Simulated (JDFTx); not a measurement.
## A series of single points on BeSe

System: BeSe (F-43m, 2 atoms in the cell).
Method: Kohn-Sham DFT of a periodic cell, PBE, PseudoDojo-SR-PBE-0.5-standard, no spin polarisation (JDFTx 1.7.0 (patched build)).

The 7 runs differ only in the geometry, by an even scaling of the cell at fixed fractional positions. The structure derives from an entry of the Crystallography Open Database.

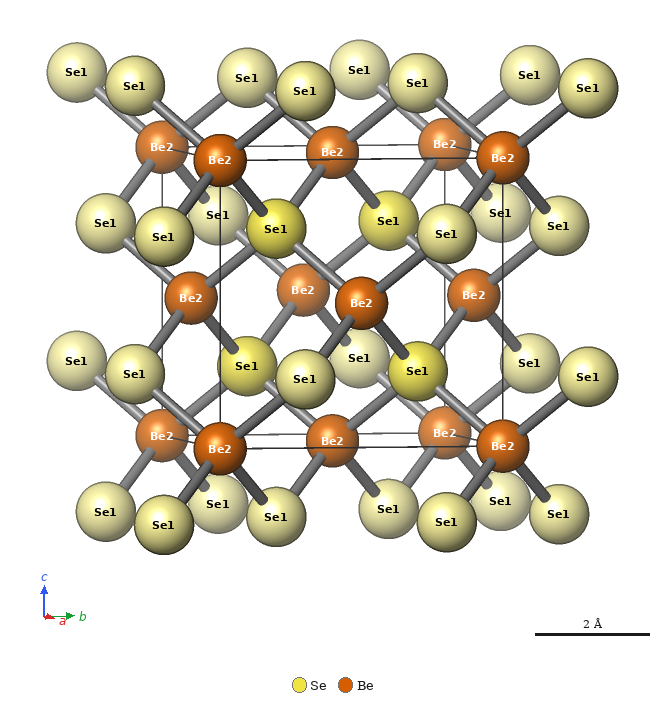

Figure 1. The structure of run 4 (ball-and-stick view of the cell 4 times as large as that of the calculation, set on its symmetry axes, seen at an oblique angle; neighbours outside the cell are drawn fainter; atoms are numbered from 1 in the order of the input).

**Input of run 4**
```
lattice \
    0.0000000000     4.7904557259     4.7904557259 \
    4.7904557259     0.0000000000     4.7904557259 \
    4.7904557259     4.7904557259     0.0000000000
coords-type Lattice
ion Se     0.7500000000     0.7500000000     0.7500000000 1
ion Be     0.0000000000     0.0000000000     0.0000000000 1

ion-species pseudo/Se.upf
ion-species pseudo/Be.upf
elec-cutoff 44 352
elec-ex-corr gga-PBE
kpoint-folding 9 9 9
elec-smearing Fermi 0.0018374661
elec-n-bands 16
electronic-SCF nIterations 100 energyDiffThreshold 1e-09
electronic-minimize nIterations 30 energyDiffThreshold 1e-7
forces-output-coords Cartesian

dump-name run.$VAR
dump End Ecomponents EigStats BandEigs Kpoints Forces Stress
```

Command:
```bash
jdftx -c 1 -i BeSe.in -o BeSe.out
```

Run 2 differs from it as follows:
```diff
-    0.0000000000     4.7904557259     4.7904557259 \
-    4.7904557259     0.0000000000     4.7904557259 \
-    4.7904557259     4.7904557259     0.0000000000
+    0.0000000000     4.7257119012     4.7257119012 \
+    4.7257119012     0.0000000000     4.7257119012 \
+    4.7257119012     4.7257119012     0.0000000000
```

**Results, with one run withheld**

```csv
run,volume per atom (Å³),"free energy per atom, from the lowest run given (meV)",pressure (GPa),gap on the mesh (eV)
1,15.313,70.69,12.18,2.47
2,15.639,?,?,?
3,15.965,30.84,7.53,2.57
4,16.290,17.59,5.51,2.62
5,16.616,8.26,3.67,2.66
6,16.942,2.50,2.00,2.70
7,17.268,0.00,0.46,2.74
```

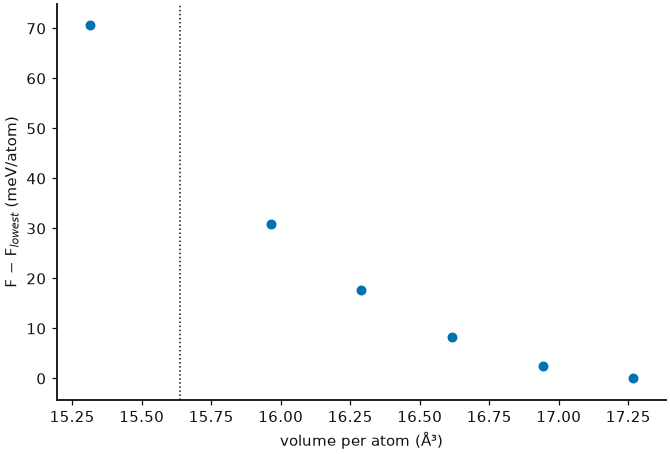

Figure 2. Free energy per atom of the runs given; the dotted line marks run 2.

Fit the runs given and predict run 2.

A cubic polynomial in V^(−2/3) (the Birch–Murnaghan form), fitted to the 6 runs given, misses them by at most 0.01 meV per atom. With x = V^(−2/3) − 0.15506 Å⁻², it reads F = 14.721 + 4961.3 x + 4.1216e+05 x² − 2.7088e+05 x³ (meV per atom). At run 2 it gives 48.40 meV per atom, and the run itself gives 48.40. The slope of the fit gives a pressure −dF/dV of 9.76 GPa there, and the run prints 9.74 GPa. The fit has no minimum inside this range. The gap on the mesh goes, without turning, from 2.47 eV in run 1 to 2.74 eV in run 7; run 2 has 2.52 eV. These are gaps of this functional on this mesh, which can miss the band edges; they aren't the measured gap.

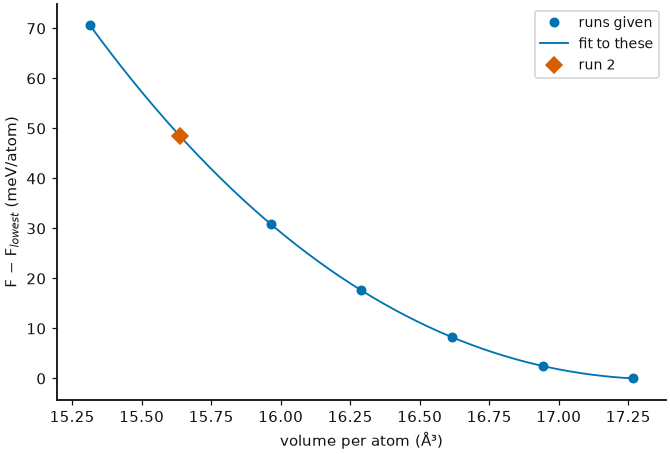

Figure 3. The fit and the withheld run.

**Some lines of the output (run 2)**
```
[...]
unit cell volume = 211.073
     Etot =     -125.3779401392359318
        F =     -125.3779401392359460
	HOMO-LUMO gap: +0.092774
	Optical gap  : +0.184159 at state 0 ( [ +0.000000 +0.000000 +0.000000 ] spin 0 )
```

Cost: 7 timed runs behind this (PBE equation of state; inputs of 2 atoms) took 69 s to 2.1 min of wall time each (median 2 min), on one thread of Arm Neoverse V1. The hosts were shared with other jobs, which can slow a run.
